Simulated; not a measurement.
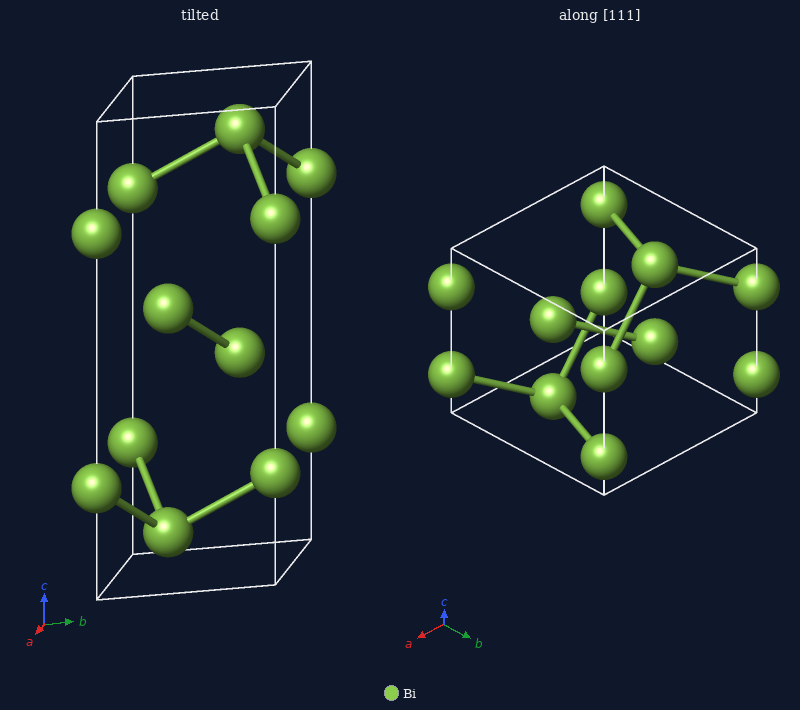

The figure gives a ball-and-stick picture of the atoms, viewed slightly off an axis and along [111]. The edges of the conventional unit cell are marked. Cell: a = 4.546 Å, b = 4.546 Å, c = 11.862 Å, α = 90.00°, β = 90.00°, γ = 120.00°.

- The element is bismuth.
- The lattice is rhombohedral (trigonal R) and the space group R-3m (No. 166).
- The structure is of the kind named α-arsenic (A7) type.
- The cell holds six atoms.
- The neighbours of Bi are three Bi in a trigonal pyramidal arrangement at about 3.1 Å.
- The bonds build Bi layers parallel to (001).

The model was built from a measured structure from the Crystallography Open Database. Earlier steps of the study may have refined or changed the cell and positions. The program was used for an electronic-structure calculation on it.

A run of the PBE single point behind this (2 atoms in its input) needed 2.6 s of wall time on one thread of Arm Neoverse V1, with a peak memory of 0.32 GiB. The host was shared with other jobs. The program was a development build.
